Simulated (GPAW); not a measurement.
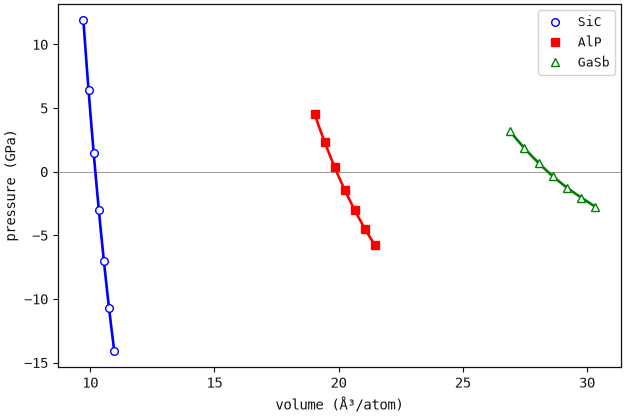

Method: PAW DFT in plane waves, on a grid or in atomic orbitals, no spin polarisation; energies at scaled volumes of the given cell, shape and fractions fixed, counted from the fit's minimum, third-order Birch-Murnaghan fit (GPAW 26.7.0). Level: OLYP with D3.

```csv
setting,value
occupations,Fermi–Dirac
smearing width,0.05 eV
potentials,PAW data sets made by gpaw setup for the functional
```

Figure. Pressure against volume, with one curve for each compound, for AlP, GaSb and SiC (all in space group F-43m (No. 216)).

Settings that differ: SiC: wave cutoff 800 eV, k mesh 10×10×10; AlP: wave cutoff 600 eV, k mesh 8×8×8; GaSb: wave cutoff 600 eV, k mesh 6×6×6.

The fitted equilibrium volumes, smallest first, are SiC 10.216, AlP 19.923, GaSb 28.434 Å³/atom. The fitted bulk moduli, smallest first, are GaSb 50.0, AlP 90.6, SiC 224.1 GPa. For SiC, the pressure falls from 11.89 GPa at volume 9.73 Å³/atom to −14.07 GPa at 10.97 Å³/atom, and changes sign near 10.21 Å³/atom. For AlP, the pressure falls from 4.56 GPa at volume 19.03 Å³/atom to −5.76 GPa at 21.46 Å³/atom, and changes sign near 19.92 Å³/atom. For GaSb, the pressure falls from 3.18 GPa at volume 26.91 Å³/atom to −2.76 GPa at 30.34 Å³/atom, and changes sign near 28.43 Å³/atom.

Run times: 3 timed runs behind this (OLYP+D3 equation of state; inputs of 2 atoms) took 36 to 81 s of wall time each, on one thread of various Intel Xeon processors. The hosts were shared with other jobs.
